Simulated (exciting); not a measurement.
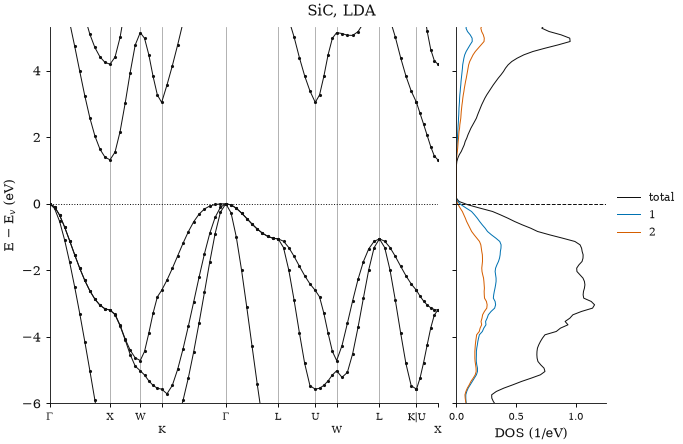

Band structure and density of states. Energies are counted from the top of the valence band. The partial curves are projected inside the muffin-tin spheres; the rest of the total lies in parts that aren't drawn and between the spheres.

Structure: zincblende SiC, space group F-43m, 2 atoms in the primitive cell; cubic a = 4.358 Å.

Level of theory: LDA, all-electron LAPW+lo, shipped species files, valence relativity iora*, no spin polarisation, no spin-orbit coupling, 10×10×10 k mesh, Fermi-Dirac smearing of 0.05 eV; code exciting sodium.

Question: The numbered curves are projections. Which is which? The candidates: C, Si.

Answer: 1 is C; 2 is Si.

Question: Metal, semiconductor or insulator, and what is the gap?

Answer: The material is gapped. The gap along this path is 1.32 eV and indirect, from the valence-band top at Γ to the conduction-band bottom at X; the smallest direct gap is 4.51 eV, at X.

LDA, GGA and most meta-GGA functionals understate gaps.

Time and hardware: the LDA band structure behind this (2 atoms in its input) needed 2.7 min of wall time on one thread of Arm Neoverse V1. Launch command: `OMP_NUM_THREADS=1 exciting_smp`. The host was shared, so the time is rough.
